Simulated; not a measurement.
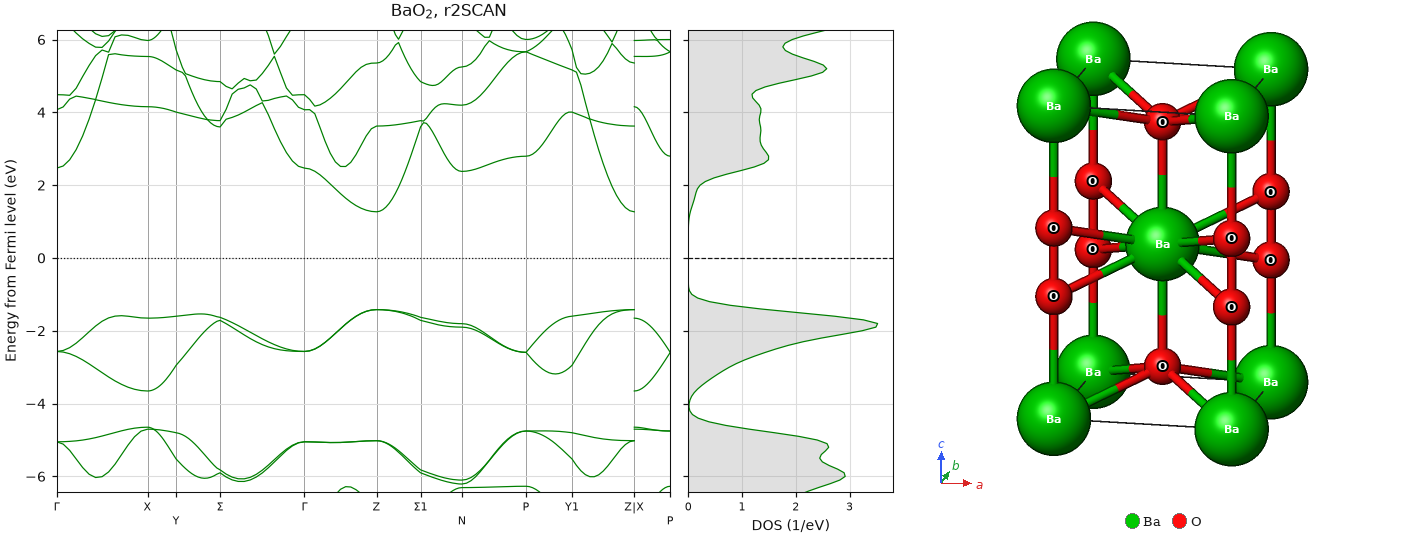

Band structure and density of states, beside the structure. Energies are counted from the Fermi level. The DOS curve is built from the levels of the k mesh with Gaussians 0.55 eV wide, which also blur the band edges; ripples of that width can come from the mesh.

System: BaO$_{2}$, space group I4/mmm (No. 139), 3 atoms in the primitive cell; a = 3.802 Å, c = 6.779 Å (tetragonal axes).

r2SCAN, built-in PAW, no spin polarisation, no spin-orbit coupling, 10×10×10 k mesh, 500 eV cutoff, Fermi-Dirac smearing of 0.05 eV.

### Is there a gap? Give its size, its kind and where the band edges lie.

The material is gapped. The gap along this path is 2.69 eV and direct: both edges lie at Z.

### What are the direct gaps at Z, Γ and Y?

The direct gaps are 2.69 eV at Z, 5.04 eV at Γ and 5.61 eV at Y.

Spin-orbit coupling is left out, which matters for Ba. The PAW data sets were made with another functional. LDA, GGA and most meta-GGA functionals understate gaps. In reduced coordinates of the cell that was run, X is (0, 0, 0.5), Y is (−0.157, 0.157, 0.5), Σ is (−0.329, 0.329, 0.329), Z is (0.5, 0.5, −0.5), Σ1 is (0.329, 0.671, −0.329), N is (0, 0.5, 0), P is (0.25, 0.25, 0.25) and Y1 is (0.5, 0.5, −0.157).

A run of the r2SCAN band structure behind this (3 atoms in its input) took 12 s of wall time on one thread of Intel Xeon at 2.3 GHz, with a peak memory of 0.55 GiB. Command: `dft run input.yaml --threads 1 --pin off --max-ram 3584MiB --backend cpu --events-out ev --progress --plain --runs-dir out`. The host was shared, and the program was a development build.
